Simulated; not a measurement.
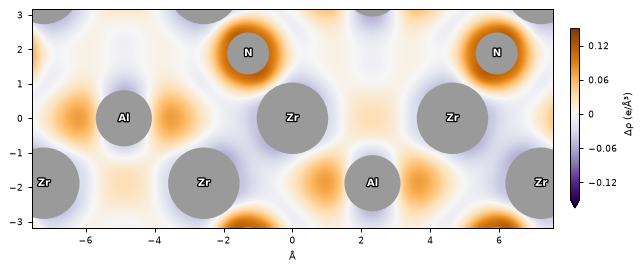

Figure 1: Zr2AlN. Density of the crystal less the sum of free-atom densities: a map on the (110) plane of the conventional cell, with grey discs over the atomic cores. Cores are masked to 1.0 Å (Zr), 0.8 Å (Al) and 0.6 Å (N).

Space group P6_3/mmc. The cell comes from a database of computed structures, not from a measurement.

Method: DFT PBE, scalar-relativistic, plane waves, PAW.

In a PAW calculation such maps are meaningful between the atoms, not at the nuclei.

The calculation's input:

```
crystal:
  lattice:
    - [3.2622418072, 0.0, 0.0]
    - [-1.6311209036, 2.8251842783, 0.0]
    - [0.0, 0.0, 14.42791]
  atoms:
    - { symbol: Zr, position: [0.66666667, 0.33333333, 0.589077] }
    - { symbol: Zr, position: [0.33333333, 0.66666667, 0.089077] }
    - { symbol: Zr, position: [0.33333333, 0.66666667, 0.410923] }
    - { symbol: Zr, position: [0.66666667, 0.33333333, 0.910923] }
    - { symbol: Al, position: [0.66666667, 0.33333333, 0.25] }
    - { symbol: Al, position: [0.33333333, 0.66666667, 0.75] }
    - { symbol: "N", position: [0.0, 0.0, 0.5] }
    - { symbol: "N", position: [0.0, 0.0, 0.0] }
basis:
  ecutwfc: 420
  fft_grid_basis: typed
kpoints:
  mp_grid: { grid: [9, 9, 2] }
hamiltonian:
  xc: pbe
  pseudopotentials: { kind: paw }
scf:
  occupations: { method: gaussian, width: 0.05 }
output:
  forces: true
  stress: true
  eigenvalues: true
  bader: true
  write_density: true
  volumetric_format: npy
  elf: true
```

Run with:

```sh
dft run input.yaml --threads 2 --pin off --max-ram 4096MiB --backend cpu --events-out ev --progress --plain --runs-dir out
```

The picture shows the conventional cell (a = 3.26 Å, b = 3.26 Å, c = 14.43 Å, α = 90.00°, β = 90.00°, γ = 120.00°).

> What does the deformation density say about the bonding?

N–Zr (2.28 Å): Δρ is +0.02 e/Å³ at the midpoint (close to a masked core, so read it with care).
Al–Zr (2.99 Å): Δρ is +0.019 e/Å³ at the midpoint.
Zr–Zr (3.19 Å): Δρ is −0.03 e/Å³ at the midpoint.
Over the whole cell, outside the masked cores, the largest gain lies at the edge of the masked core of N, and the largest loss lies at the edge of the masked cores of Zr and Al.
In all about 0.20 e an atom is rearranged against the free atoms.
Bader charges: Zr +1.35, Al −0.83 and N −1.87 e.

> Metal or insulator at this level?

It is a metal at this level of theory.

The run behind this (8 atoms in its input) took 44 s of wall time on 2 threads of Arm Neoverse N1, with a peak memory of 0.45 GiB. The host was shared, so the time is rough. The program was a development build.
